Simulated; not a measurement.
# Ge: a failed or faulty run and its cure

System: Ge (I4₁/amd, 2 atoms in the cell).
Method of run 1: DFT, scan0x, plane waves, PAW.

The structure derives from an entry of the Crystallography Open Database. Text and figures count atoms from 1; the logs count them from 0 in places.

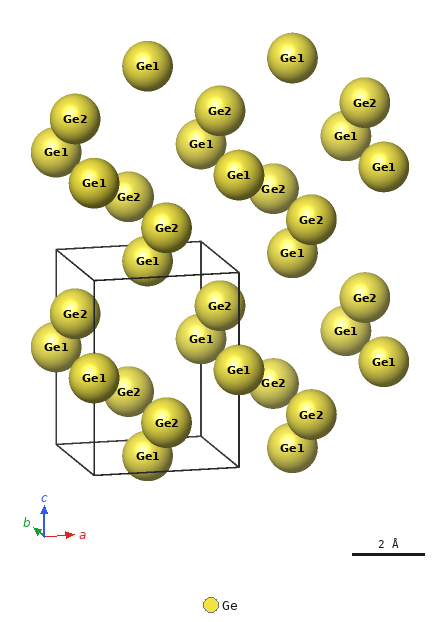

The input geometry (spheres-only view of the cell 2 times as large as that of the calculation, set on its symmetry axes, repeated 2 × 1 × 2, seen slightly off an axis; atoms are numbered from 1 in the order of the input).

## The input, run 1
```yaml
crystal:
  lattice:
    - [0.0, 2.966950814, 2.7941187278]
    - [2.966950814, 0.0, 2.7941187278]
    - [2.966950814, 2.966950814, 0.0]
  atoms:
    - { symbol: Ge, position: [0.5, 0.5, 0.5] }
    - { symbol: Ge, position: [0.75, 0.75, 0.75] }
basis:
  ecutwfc: 420
kpoints:
  mp_grid: { grid: [18, 18, 18] }
hamiltonian:
  xc: scan0x
scf:
  occupations: { method: gaussian, width: 0.15 }
  max_iter: 75
output:
  forces: true
  eigenvalues: true
  stress: true
```

Command:
```bash
dft run input.yaml --threads 2 --pin off --max-ram 5120MiB --backend cpu --events-out ev --progress --plain --runs-dir out
```

Hardware: 2 threads of Intel Xeon @ 2.50GHz (Skylake/Cascade Lake), 189 GiB of memory available, shared host.

## Output (run 1)
```
Error: YAML parse error: error: line 14 column 7: hamiltonian.xc: unknown variant `scan0x`, expected one of `lda`, `lda-pw`, `pw92`, `pbe`, `pbesol`, `rpbe`, `revpbe`, `blyp`, `pbe0`, `revpbe0`, `b3lyp`, `b3lyp5`, `hse06`, `wpbeh`, `hiss`, `lc_wpbe`, `cam_b3lyp`, `hf`, `r2scan`, `r2scanh`, `r2scan0`, `r2scan50`
  --> <input>:14:7
   |
12 |   mp_grid: { grid: [18, 18, 18] }
13 | hamiltonian:
14 |   xc: scan0x
   |       ^ hamiltonian.xc: unknown variant `scan0x`, expected one of `lda`, `lda-pw`, `pw92`, `pbe`, `pbesol`, `rpbe`, `revpbe`, `blyp`, `pbe0`, `revpbe0`, `b3lyp`, `b3lyp5`, `hse06`, `wpbeh`, `hiss`, `lc_wpbe`, `cam_b3lyp`, `hf`, `r2scan`, `r2scanh`, `r2scan0`, `r2scan50`
15 | scf:
16 |   occupations: { method: gaussian, width: 0.15 }
   |
```

What went wrong, and how is the input to be mended?

Answer. This input holds a deliberate fault: an unknown functional (`hamiltonian.xc`). The program refused the input: “YAML parse error: error: line 14 column 7: hamiltonian.xc: unknown variant `scan0x`, expected one of `lda`, `lda-pw`, `pw92`, `pbe`, `pbesol`, `rpbe`, `revpbe`, `blyp`, `pbe0`, `revpbe0`, `b3lyp`, `b3lyp5`, `hse06`, `wpbeh`, `hiss`, `lc_wpbe`, `cam_b3lyp`, `hf`, `r2scan`, `r2scanh`, `r2scan0`, `r2scan50` …”

A run of the same system that converges differs from this input as follows (lines with − go, lines with + come):
```diff
-  xc: scan0x
+  xc: pbe
-  max_iter: 75
```

## Output, shortened to warnings, some set-up lines, iterations and results (run 2)
```
Basis set: ecut = 420 eV, 941 PW (Γ), exchange–correlation on 60×60×60 points (8 copies of the dense FFT grid, shifted against one another)
Symmetry: 16 space group operations
k-points: 480 of 5832
Initial density: superposition of atomic densities (neutral atoms: chi_scale 0, normalization atom), corrected by the library's trained network
[...]
SCF iter   1: F=—  HF=-8589.939695 eV  |F-HF|=—  |Δ(HF+E_count)|=         —  Δρ=1.51e-3  dr2=1.43e-3  ethr=1.77e-3  ⟨swp⟩=5.2  Hψ=39692  notcnv=0
SCF iter   2: F=—  HF=-8589.939198 eV  |F-HF|=—  |Δ(HF+E_count)|=   4.97e-4  Δρ=1.08e-3  dr2=8.12e-4  ethr=5.12e-6  ⟨swp⟩=2.0  Hψ=13713  notcnv=0
SCF iter   3: F=—  HF=-8589.939401 eV  |F-HF|=—  |Δ(HF+E_count)|=   2.03e-4  Δρ=5.33e-4  dr2=1.45e-4  ethr=2.90e-6  ⟨swp⟩=2.0  Hψ=15363  notcnv=0
SCF iter   4: F=—  HF=-8589.939360 eV  |F-HF|=—  |Δ(HF+E_count)|=   4.01e-5  Δρ=2.92e-4  dr2=3.14e-5  ethr=5.16e-7  ⟨swp⟩=2.0  Hψ=14971  notcnv=0
SCF iter   5: F=—  HF=-8589.939400 eV  |F-HF|=—  |Δ(HF+E_count)|=   3.96e-5  Δρ=1.17e-4  dr2=4.76e-6  ethr=1.12e-7  ⟨swp⟩=2.0  Hψ=15371  notcnv=0
SCF iter   6: F=—  HF=-8589.939401 eV  |F-HF|=—  |Δ(HF+E_count)|=   7.59e-7  Δρ=5.47e-5  dr2=5.72e-7  ethr=1.70e-8  ⟨swp⟩=2.0  Hψ=15371  notcnv=0
SCF iter   7: F=-8589.939401 eV  HF=-8589.939401 eV  |F-HF|=6.85e-8  |Δ(HF+E_count)|=   2.02e-7  Δρ=1.70e-5  dr2=5.22e-8  ethr=3.57e-10  ⟨swp⟩=2.8  Hψ=33361  notcnv=0
SCF 1 converged in 7 iterations: F = -8589.939401 eV  dr2 = 5.22e-8
SCF converged after 7 iterations
Free energy (F): -8589.939401 eV
Harris-Foulkes:  -8589.939401 eV  (|F-HF|=6.85e-8)
Internal energy: -8589.938485 eV  (E = F + TS)
E sigma→0 (E₀):  -8589.938943 eV
Entropy (-TS):   -0.000916 eV (-0.458 meV/atom)
Fermi energy:    7.529990 eV
--- Per-component energies (eV) ---
  E_band       = -324.242367
  E_kinetic    = 220.950994
  E_local      = -5055.810506  (includes V_loc(G=0)·N_el)
  E_nonlocal   = 835.847237
  E_hartree    = 2213.478035
  E_xc         = -150.223664
  E_vxc        = -127.953587  (∫ρ·V_xc dr)
  E_paw        = -4038.858299  (= ΣΔE_a)
  E_vpaw       = -624.249388  (= ΣTr[D̂ρ^β])
  E_aug_tail   = 0.000562  (compensation charges beyond the density's cutoff)
  E_ewald      = -2615.322845
  E_smearing   = -0.000916  (= −TS)
  E_closure    = 0.000000  (closes the sum)
  Σ components = -8589.939401   (vs F -8589.939401, Δ=0.00e0)
--- Forces (eV/Å), atoms counted from 1 ---
  atom   1  Ge    -0.00000000     0.00000000     0.00000000
  atom   2  Ge    -0.00000000    -0.00000000     0.00000000
  max |Σ_I F_I| component: 5.55e-17 eV/Å
--- Stress (GPa, compression-positive) ---
       -2.720318       0.000000       0.000000
        0.000000      -2.720318       0.000000
        0.000000       0.000000       0.771596
  P = ⅓ Tr σ = -1.5563 GPa (-15.563 kbar)
```

## The two runs side by side

| quantity | run 1 | run 2 |
| --- | --- | --- |
| outcome | refused | converged |
| free energy per atom (eV) | – | −4294.9697 |
| gap on the mesh (eV) | – | 0.00 |
| pressure (GPa) | – | −1.56 |
| volume per atom (Å³) | – | 24.60 |
| largest force (eV/Å) | – | 0.000 |
| SCF iterations | – | 7 |
| irreducible k-points | – | 480 |
| plane waves at Γ | – | 941 |
